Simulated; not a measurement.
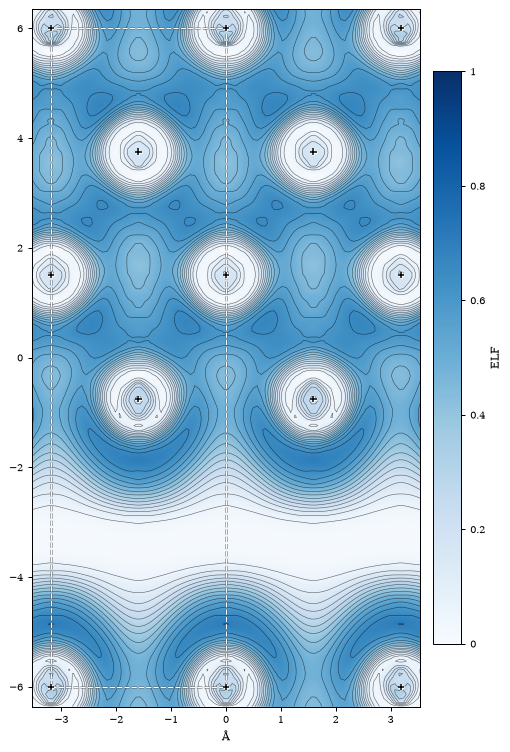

The ELF on a plane through atoms (crosses mark nuclei in the plane).

The calculation used an electronic-structure code, DFT r2SCAN, scalar-relativistic, plane waves, PAW.

Candidates:
A. LiNbO$_{2}$, a = 2.92 Å, b = 2.92 Å, c = 10.46 Å, α = 90.00°, β = 90.00°, γ = 120.00°. Space group P6₃/mmc; not relaxed (largest force 1.2 eV/Å); computed pressure about 3 GPa in this cell.
B. Al, a = 3.19 Å, b = 4.51 Å, c = 12.02 Å, α = 90.00°, β = 90.00°, γ = 90.00°. Space group Cmme; a cell that goes back to a database of computed crystals (as listed there, or changed since), not necessarily the ambient phase.

Question: Which candidate gave the map?

Answer: Candidate B: Al on the (010) plane of the conventional cell, which holds Al. Al–Al (2.76 Å): the ELF peaks at about 0.65 between the atoms.

Of two timed runs behind this (r2SCAN single point; inputs of 4 to 8 atoms), the shorter needed 9.4 s of wall time and the longer 35 s, on 2 threads of Arm Neoverse V2. The hosts were shared, so the times are rough. The program was a development build.
